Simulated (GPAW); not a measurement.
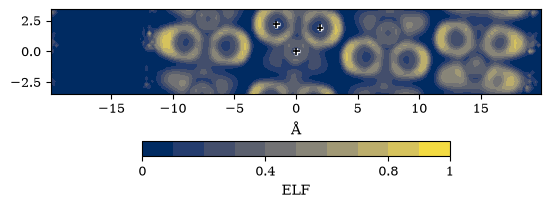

The ELF on a plane through atoms (crosses mark nuclei in the plane).

These are results of GPAW 26.7.0, Kohn-Sham DFT of a periodic cell, PBE, GPAW PAW data sets (gpaw-data 1.2.1), not measurements.

Candidates:
A. Te2Mo, a = 3.56 Å, b = 3.56 Å, c = 38.99 Å, α = 90.00°, β = 90.00°, γ = 120.00°. Space group P-3m1; a cell that goes back to a database of computed crystals (as listed there, or changed since), not necessarily the ambient phase.
B. SnO2, a = 3.23 Å, b = 3.23 Å, c = 14.40 Å, α = 90.00°, β = 90.00°, γ = 120.00°. Space group R-3m; a cell that goes back to a database of computed crystals (as listed there, or changed since), not necessarily the ambient phase.

Which candidate gave the map?

Answer. Candidate A: Te2Mo on the (111) plane of the conventional cell, which holds Te and Mo. Te–Mo (2.73 Å): the ELF is about 0.55 at the midpoint.

Time and hardware: of two timed runs behind this (PBE single point; inputs of 3 to 12 atoms), the shorter took 3.9 min of wall time and the longer 4.9 min, on one thread of Arm Neoverse V2. The hosts were shared, so the times are rough.
